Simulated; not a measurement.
System: C.

Input file:

```
crystal:
  lattice:
    - [2.4562483219, 0.0, 0.0]
    - [0.0, 4.2529223358, 0.0]
    - [-0.2134665995, 0.0, 7.1155533152]
  atoms:
    - { symbol: C, position: [0.5000081887, 0.416646102, 0.7500696345] }
    - { symbol: C, position: [0.4999918113, 0.916646102, 0.2499303655] }
    - { symbol: C, position: [0.4999918113, 0.583353898, 0.2499303655] }
    - { symbol: C, position: [0.5000081887, 0.083353898, 0.7500696345] }
    - { symbol: C, position: [8.1887e-06, 0.916646102, 0.7500696345] }
    - { symbol: C, position: [-8.1887e-06, 0.416646102, 0.2499303655] }
    - { symbol: C, position: [-8.1887e-06, 0.083353898, 0.2499303655] }
    - { symbol: C, position: [8.1887e-06, 0.583353898, 0.7500696345] }
basis:
  ecutwfc: 500
kpoints:
  mp_grid: { grid: [14, 8, 6] }
hamiltonian:
  xc: r2scan
scf:
  occupations: { method: gaussian, width: 0.1 }
output:
  forces: true
  stress: true
  eigenvalues: true
  write_density: true
  write_potential: true
  elf: true
  volumetric_format: npy
relax:
  adjacent_minimum: "off"
  f_tol: 0.008
  max_steps: 40
```

Launched as:

```sh
dft run input.yaml --threads 1 --pin off --max-ram 2560MiB --backend cpu --events-out ev --progress --plain --runs-dir out
```

The fields are those of the run's last geometry, not of the input's.

Space group C2/m; a cell that goes back to a database of computed crystals (as listed there, or changed since), not necessarily the ambient phase.

Computed with DFT r2SCAN, scalar-relativistic, plane waves, PAW.

Predict the valence pseudo-density and electron localisation function between the atoms.

C–C (1.42 Å): ρ at the midpoint is about 2.1 e/Å³; the ELF peaks at about 0.95 between the atoms.

Does the calculation give a band gap?

It is metallic or semimetallic at this level of theory: no gap opens.

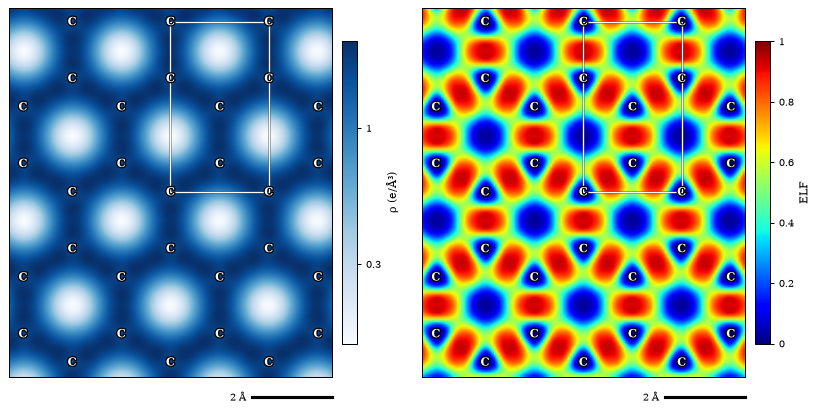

Computed valence pseudo-density and electron localisation function on the (001) plane of the calculation cell, in this order. 

The density is the valence pseudo-density of a PAW calculation; it isn't the true density close to the nuclei.

The r2SCAN relaxation behind this (8 atoms in its input) needed 92 s of wall time on one thread of Intel Xeon Platinum 8375C (Ice Lake), with a peak memory of 0.96 GiB. The host was shared with other jobs. The program was a development build.
